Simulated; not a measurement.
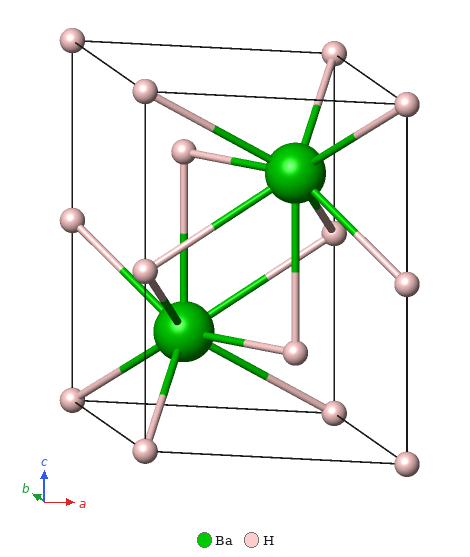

Shown here is a ball-and-stick view of the crystal, taken slightly off an axis. The conventional unit cell is drawn as a box.

Cell parameters: a = 4.462 Å, b = 4.462 Å, c = 6.055 Å, α = 90.00°, β = 90.00°, γ = 120.00°.

Work out the formula from the picture.

BaH2. The cell holds 2 Ba, 4 H, counting shared atoms by their share.

What space-group symmetry does the structure have?

P6_3/mmc (No. 194), with Ba on 2c, H on 2d and H on 2a.

To which structure type does it belong?

Ni₂In type.

In how many dimensions do the bonds extend?

The bonds build a three-dimensional framework.

The structure comes from a structure listed in the Materials Project. Earlier steps of the study may have refined or changed the cell and positions. It was the input of a calculation with the program.

Timing: the PBEsol single point behind this (18 atoms in its input) took 1.9 s on 4 threads of Intel Xeon 6975P-C (Granite Rapids). The host was shared with other jobs. The program was a development build.
